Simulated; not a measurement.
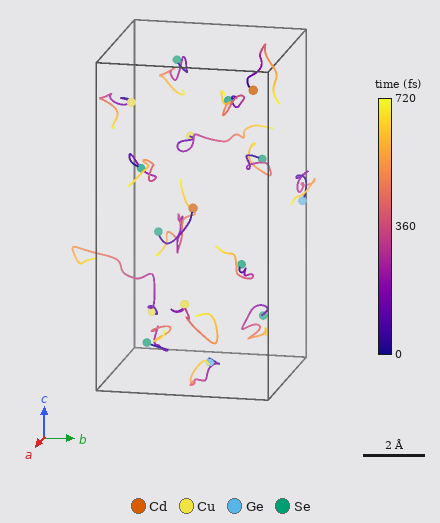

A Born-Oppenheimer molecular dynamics run of a 16-atom cell of CdCu2GeSe4, 720 fs long. It starts from the last geometry of an earlier run, with fresh velocities. Lines trace each atom's path, coloured by time; spheres stand at the starting positions. Seen slightly off an axis in the simulation cell.

Theory: DFT PBE, scalar-relativistic, plane waves, PAW. Run with plane-wave cutoff 420 eV; k-point mesh 2 × 2 × 1; Fermi-Dirac smearing 0.05 eV; low-accuracy preset; constant energy (NVE); velocities drawn for 2400 K; time step 3 fs.

Input file:
```yaml
accuracy: low
crystal:
  lattice:
    - [5.834388, 0.0, 0.0]
    - [0.0, 5.834388, 0.0]
    - [0.0, 0.0, 11.234984]
  atoms:
    - { symbol: Cd, position: [-0.01420506, -0.08961474, -0.05921941] }
    - { symbol: Cu, position: [-0.00148212, 0.51384993, 0.27771314] }
    - { symbol: Cu, position: [0.36355968, 0.18357101, 0.16297819] }
    - { symbol: Ge, position: [0.04834721, -0.01087606, 0.48254182] }
    - { symbol: Se, position: [0.28414971, 0.80728621, 0.6360715] }
    - { symbol: Se, position: [0.30070933, 0.20619751, 0.39931247] }
    - { symbol: Se, position: [0.17729396, 0.28625803, 0.90943865] }
    - { symbol: Se, position: [0.78695553, 0.21267381, 0.65696362] }
    - { symbol: Cd, position: [0.61490929, 0.47764493, 0.51972288] }
    - { symbol: Cu, position: [0.44636963, 0.0802068, 0.80885275] }
    - { symbol: Cu, position: [0.13571901, 0.35606252, 0.6738179] }
    - { symbol: Ge, position: [0.43640968, 0.53637035, 0.02921864] }
    - { symbol: Se, position: [0.79475739, 0.24856205, 0.1271971] }
    - { symbol: Se, position: [0.65371721, 0.69074075, 0.85996362] }
    - { symbol: Se, position: [0.74626701, 0.78931044, 0.37485777] }
    - { symbol: Se, position: [0.17174618, 0.78733405, 0.14327051] }
basis:
  ecutwfc: 420.0
kpoints:
  mp_grid: { grid: [2, 2, 1] }
hamiltonian:
  xc: pbe
scf:
  occupations: { method: fermi_dirac, width: 0.05 }
  lower_state_search: "off"
md:
  timestep: 3
  n_steps: 240
  ensemble: nve
  temperature: 2400.0
  initial_velocities: maxwell_boltzmann
  seed: 701747
```

Command:
```bash
dft run input.yaml --threads 2 --pin off --max-ram 5120MiB --backend cpu --events-out ev --progress --plain --runs-dir out
```

### Describe the motion.

Root-mean-square distances from the starting positions over the second half, with the common drift of all atoms taken out: Cu 1.86 Å, Cd 1.09 Å, Ge 0.75 Å, Se 0.75 Å. Against the typical shortest distance between atoms in the first frame, about 2.4 Å these are large excursions, but over 720 fs one can't yet tell strong vibration from the start of diffusion. 2 of the 16 free atoms end more than three quarters of that spacing from the start. The total energy stays between −0.09 and 0.39 meV per atom of its start. A straight-line fit has a slope that amounts to +0.084 meV per atom over 720 fs (under 0.1 % of the mean kinetic energy), its mean offset in the second half is under 0.1 %, and the ripple about the line is 0.3 % of the kinetic energy's fluctuation. With a drift under 2 % and a ripple under 7 %, the integration is accurate.

Limits of the set-up: the program's low-accuracy preset was used.

The run took 24 min on 2 threads of Arm Neoverse V2 (shared host), peak memory 1.2 GiB.
